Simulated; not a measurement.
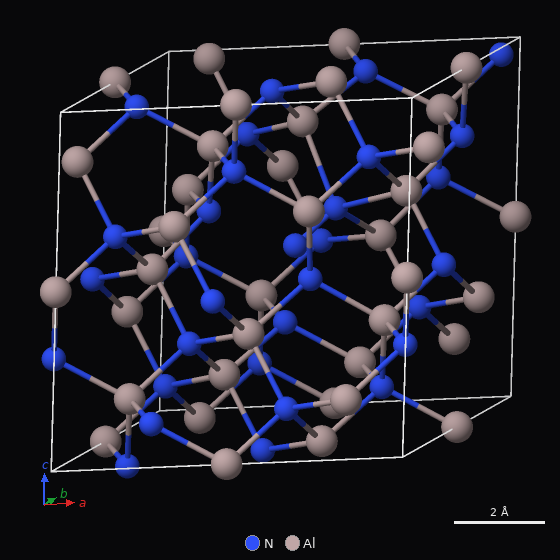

An orthographic ball-and-stick view of the structure, slightly off an axis. One supercell is framed, with atoms on its boundary repeated. The host is AlN, in a cell of 48 sites, and the cell carries a charge of +1.

Q: Which defect is modelled here, and what are its neighbours?

A: Nitrogen on an aluminium site (an antisite). It is bonded to one N at about 1.3 Å.

Results below were computed with DFT PBE, scalar-relativistic, plane waves, PAW; the settings were a cutoff energy of 420 eV, a 2×2×2 sampling of the Brillouin zone, Gaussian smearing of 0.01 eV, collinear spins.

Q: Does the defective cell carry a moment?

A: Yes, a net moment of 1.0 μB per cell in this solution.

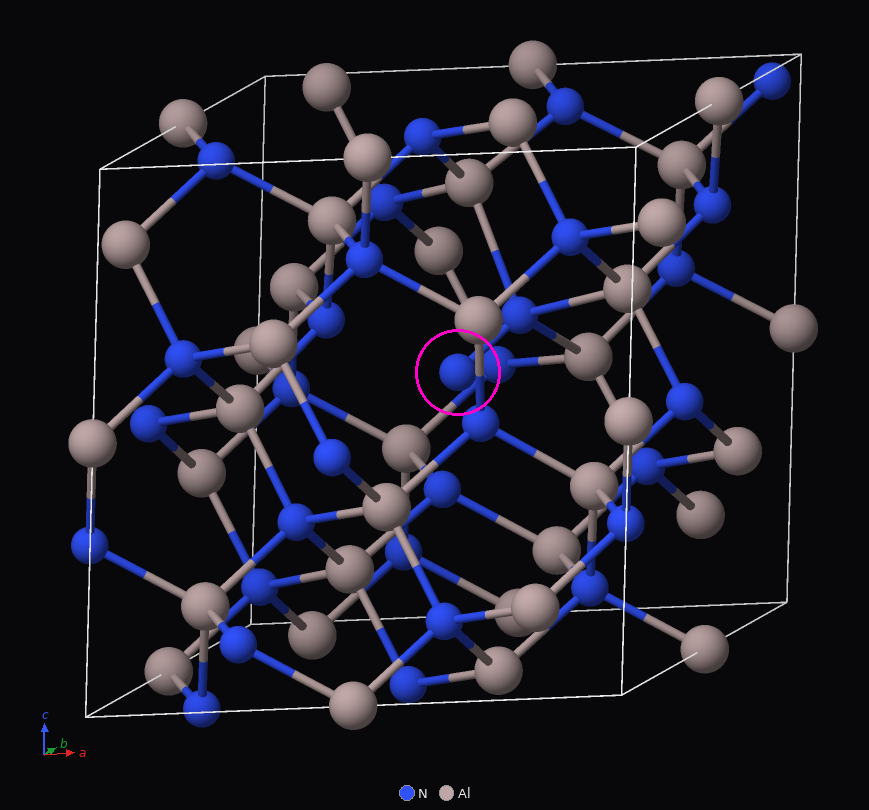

The same cell with a ring at the defect's site.

The atoms were relaxed in the host's cell with DFT PBE, scalar-relativistic, plane waves, PAW.

Timing: a run of the PBE relaxation behind this (48 atoms in its input) took 2.5 min (wall time) on 4 threads of Arm Neoverse V1, with a peak memory of 1.6 GiB. The machine was shared, so the time is rough. The program was a development build.
